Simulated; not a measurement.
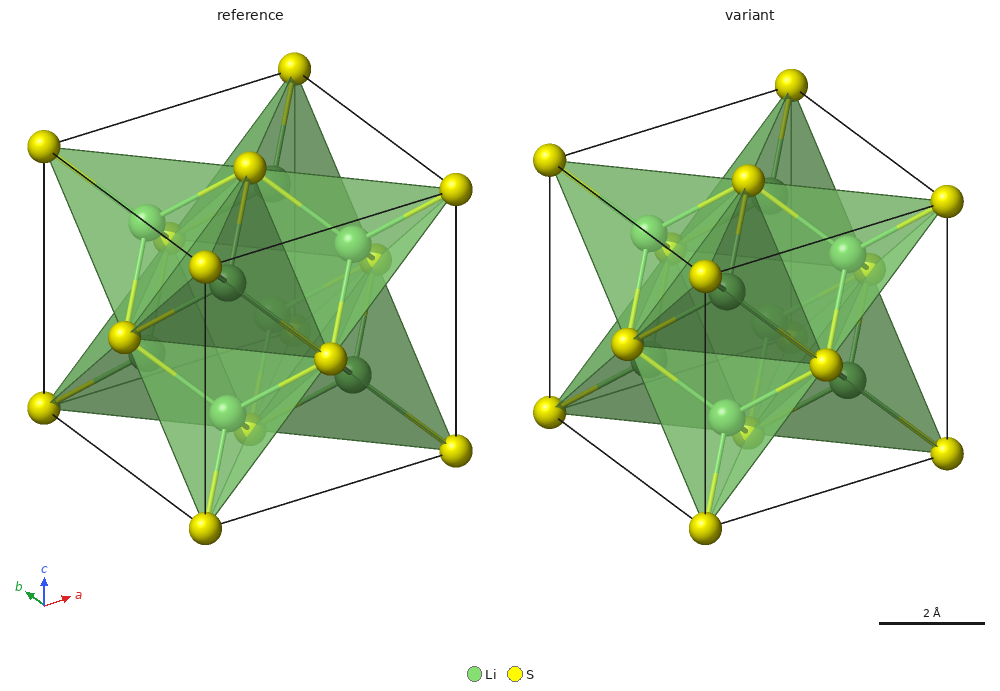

Left: a symmetric starting cell of Li2S. Right: the same structure after one change, at the same scale. Style: polyhedral. Shown: the conventional cell (4 times the calculation's cell), from a free direction. Lengths and directions refer to the drawn axes.

Theory: DFT PBE, scalar-relativistic, plane waves, PAW. Settings: plane-wave cutoff 420 eV; k-point mesh 8 × 8 × 8; occupations gaussian; smearing width 0.02 eV; no spin polarisation.

**What distinguishes the right structure from the left one?**

All lengths are scaled by −3.6 % (volume −10.3 %), the atoms keeping their fractional coordinates. No relaxation follows. The starting cell wasn't computed here and needn't be at equilibrium, so the pressure needn't be due to the change alone.

**What does the change do?**

Among the bonded contacts that change: Li–S 2.472 → 2.384 Å. The space group stays Fm-3m (No. 225). The pressure is 5.4 GPa (not all of it need come from the change, since the unchanged cell can be under pressure at this level too). All forces vanish by symmetry.

Time and hardware: the PBE single point behind this (3 atoms in its input) took 0.92 s of wall time on one thread (processor not recorded). The program was a development build.
